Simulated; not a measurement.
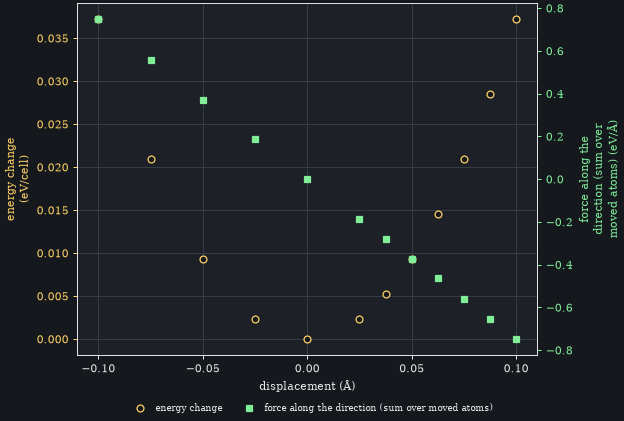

Figure. Energy change and force along the direction (sum over moved atoms) against displacement for TiAl, space group P-6m2 (No. 187).

The points at displacement −0.075, −0.025, 0.05 and 0.1 follow from computed ones by symmetry.

The energy rises on both sides of the starting structure, which is therefore the lowest of these points. The energy change is 0.0372 eV/cell at displacement −0.1000 Å and 0.0372 eV/cell at 0.1000 Å; the lowest computed point is at displacement 0.0000 Å (0.0000 eV/cell), and no other minimum shows. The force along the direction (sum over moved atoms) falls from 0.75 eV/Å at displacement −0.1000 Å to −0.75 eV/Å at 0.1000 Å, and changes sign near 0.000 Å. The harmonic force constant k (E = k x²/2 near the start) is 7.42 eV/Å².

Calculation: all atoms of one element of a crystal moved along a line, all else fixed, by plane-wave density functional theory with PAW datasets, free energies less that of the undisturbed cell; scalar-relativistic. Level: PBEsol, no spin polarisation.

- wave cutoff: 420 eV
- k mesh: 24×24×14
- occupations: Gaussian
- smearing width: 0.15 eV
- k shift: (0, 0, 0) (mesh steps)
- start: relaxed
- moved element: Ti
- direction: (0, 0, 1) (Cartesian unit vector)

Starting cell:
```xyz
2
Lattice="2.8478 0.0000 0.0000 -1.4239 2.4663 0.0000 0.0000 0.0000 4.6199" Properties=species:S:1:pos:R:3 pbc="T T T"
Ti    0.0000    0.0000    0.0000
Al    0.0000    1.6442    2.3100
```

Run times: 8 of the runs behind this (PBEsol single point; inputs of 2 atoms) took 13 to 34 s of wall time each (median 22 s), on one thread of Arm Neoverse V2. Launch command: `dft run input.yaml --threads 1 --pin off --max-ram 2560MiB --backend cpu --events-out ev --progress --plain --runs-dir out`. The hosts were shared, so the times are rough. The program was a development build.
